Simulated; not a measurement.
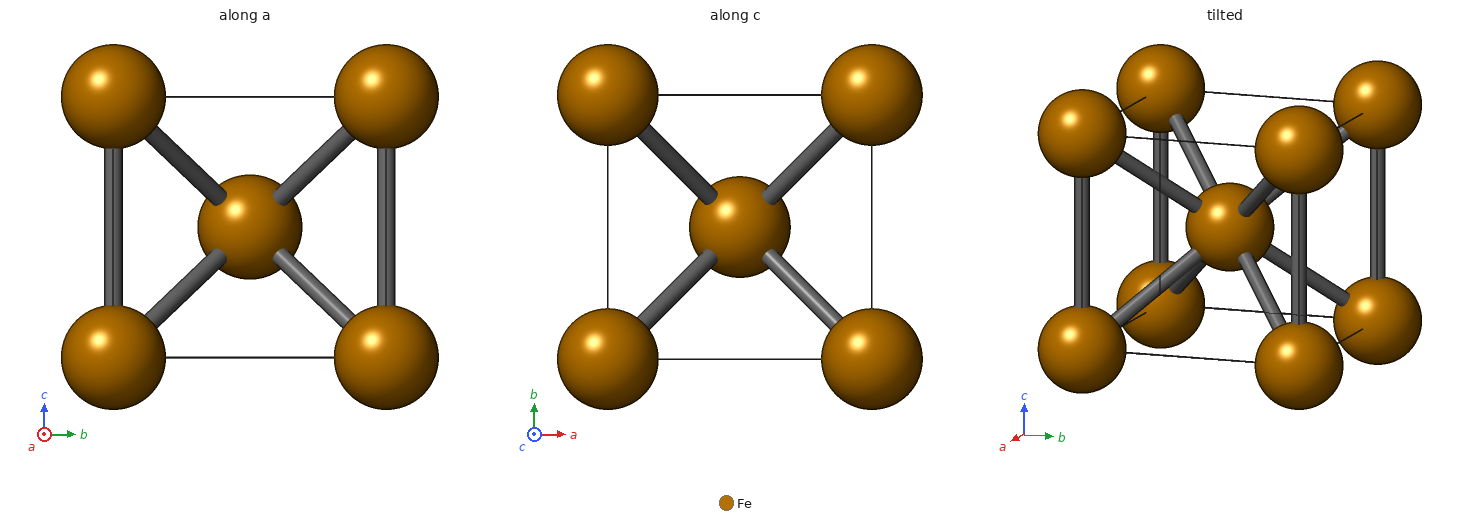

The image is a ball-and-stick drawing of a crystal, viewed along the a axis, along the c axis and slightly off an axis. The frame is the conventional unit cell; atoms at its boundary are shown with their periodic copies.

Lattice: a = 2.92 Å, b = 2.92 Å, c = 2.79 Å, α = 90.00°, β = 90.00°, γ = 90.00°.

**Give the number of atoms in the outlined cell.**

2 (iron), counting shared atoms by their share.

**Which of the Bravais lattices applies?**

Body-centred tetragonal.

**Identify the space group.**

I4/mmm (No. 139), with Fe on 2a.

The structure comes from a measured structure from the Crystallography Open Database. The cell was then strained or its atoms displaced on purpose. It went into a calculation with the program.

At this level of theory the cell isn't at rest (stretched, at -8 GPa), so its distances can differ from those at equilibrium, the more so the softer the solid.

Run time: the run behind this took 14 s (wall time) on one thread (processor not recorded). The program was a development build.
